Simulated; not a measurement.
Consider Ga16CuN16 (cell charge +1, with a compensating background) (cell with a defect).

```
CELL_PARAMETERS angstrom
4.54848 -4.54848 4.54848
-4.54848 4.54848 4.54848
-4.54848 -4.54848 -4.54848
ATOMIC_POSITIONS crystal
Ga 0.25230 0.75378 0.00221
Ga 0.49965 0.74589 0.74875
Ga 0.72171 0.72217 0.47147
Ga 0.99839 0.99886 0.02795
Ga 0.27726 0.99889 0.74807
Ga 0.99882 0.74572 0.24960
Ga 0.75324 0.25282 0.00218
Ga 0.49967 0.99939 0.49522
Ga 0.74517 0.99938 0.24961
Ga 0.99835 0.27795 0.74803
Ga 0.49809 0.49863 0.99485
Ga 0.25245 0.25299 0.50333
Ga 0.74530 0.50025 0.74875
Ga 0.49804 0.24542 0.24794
Ga 0.99883 0.50021 0.49519
Ga 0.24490 0.49860 0.24794
N 0.24999 0.99953 0.00000
N 0.51376 0.99936 0.74872
N 0.74775 0.99963 0.49772
N 0.99897 0.25055 0.99999
N 0.25006 0.25062 0.74894
N 0.99881 0.99936 0.26416
N 0.74882 0.49935 0.99876
N 0.49883 0.24941 0.49875
N 0.74882 0.24940 0.24872
N 0.99882 0.51441 0.74872
N 0.49882 0.74937 0.99877
N 0.24886 0.49937 0.49874
N 0.74786 0.74840 0.74911
N 0.48508 0.48562 0.23499
N 0.99913 0.74837 0.49779
N 0.24885 0.74937 0.24874
Cu 0.00097 0.00176 0.75179
```

The program warned that a starting moment wasn't kept; spin-polarised, but the moments vanished.

These are results of DFT PBE, scalar-relativistic, plane waves, PAW, not measurements.

Predict the valence pseudo-density and electron localisation function between the atoms.

Ga–N (1.86 Å): ρ at the midpoint is about 0.88 e/Å³; the ELF peaks at about 0.85 in the valence shell of N, 0.7 Å from its nucleus, and is about 0.50 at the midpoint.
Ga–Cu (2.20 Å): ρ is about 0.46 e/Å³ halfway; the ELF is about 0.20 at the midpoint: no localised pair shows between them.
Cu–N (2.27 Å): ρ at the midpoint is about 0.39 e/Å³; the ELF peaks at about 0.80 in the valence shell of N, 0.7 Å from its nucleus, and is about 0.20 at the midpoint.
Ga–N (1.96 Å): ρ is about 0.72 e/Å³ halfway; the ELF peaks at about 0.85 in the valence shell of N, 0.7 Å from its nucleus, and is about 0.45 at the midpoint.

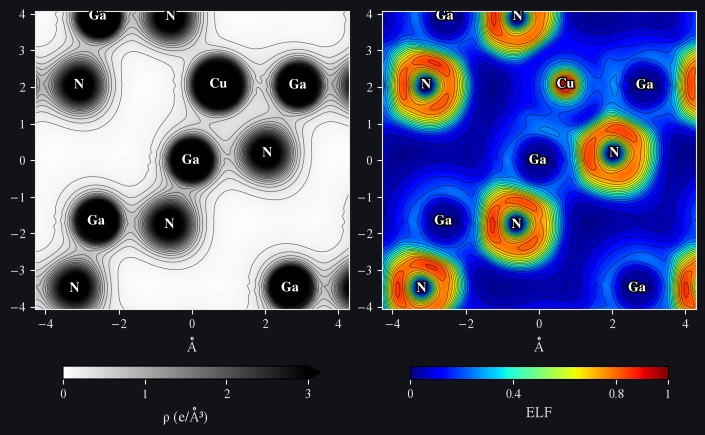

Computed valence pseudo-density and electron localisation function on the (011̄) plane of the calculation cell, in this order. 

The PBE relaxation behind this (33 atoms in its input) took 62 s on 4 threads of Intel Xeon 6975P-C (Granite Rapids), with a peak memory of 1.8 GiB. Launch command: `dft run input.yaml --threads 4 --pin off --max-ram 10240MiB --backend cpu --events-out ev --progress --plain --runs-dir out`. The host was shared with other jobs. The program was a development build.
